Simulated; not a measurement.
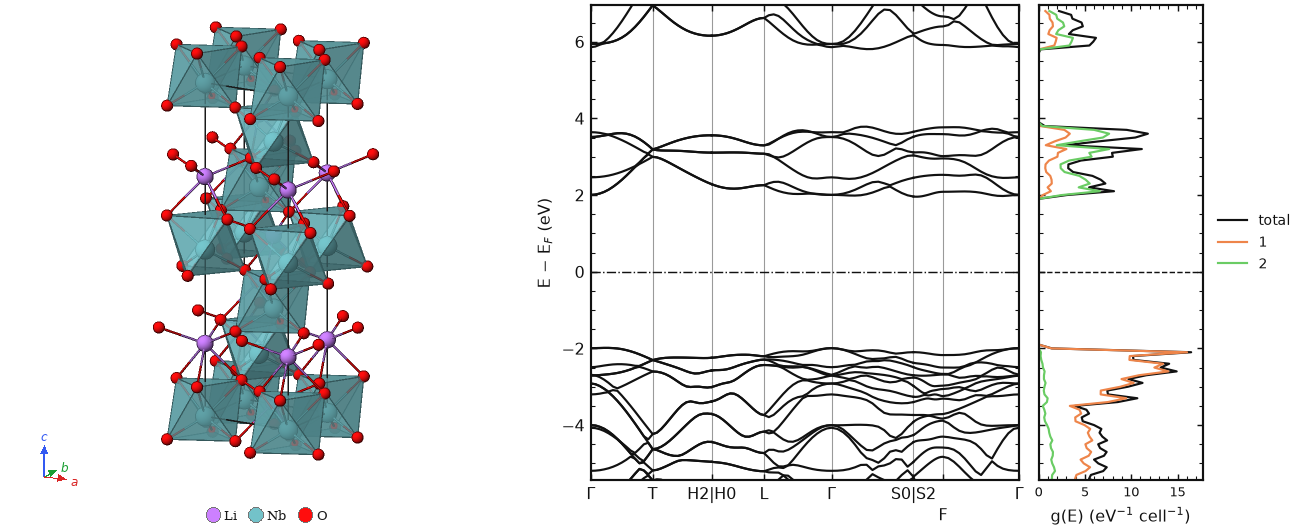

Band structure and density of states, beside the structure. Energies are counted from the Fermi level. The partial curves are projected on Löwdin-orthogonalised atomic shells.

Calculation on LiNbO₃, space group R3c (No. 161), 10 atoms in the cell; a = 5.55 Å, b = 5.55 Å, c = 5.55 Å, α = 55.75°, β = 55.75°, γ = 55.75°.

DFT r2SCAN, scalar-relativistic, plane waves, PAW, no spin polarisation, 6×6×6 k mesh, Gaussian smearing of 0.02 eV.

Question: The numbered curves are projections. Which is which? The candidates: Nb, O.

Answer: 1 is O; 2 is Nb.

Question: Read off the fundamental gap and say whether it is direct.

Answer: A wide-gap semiconductor or insulator. The gap along this path is 3.94 eV, from the valence-band top between Γ and T to the conduction-band bottom between S2 and F; the smallest direct gap, at Γ, is only slightly larger at 4.00 eV.

The r2SCAN single point behind this (10 atoms in its input) took 64 s of wall time on 2 threads of Intel Xeon 6975P-C (Granite Rapids), with a peak memory of 1 GiB. The host was shared, and the program was a development build.
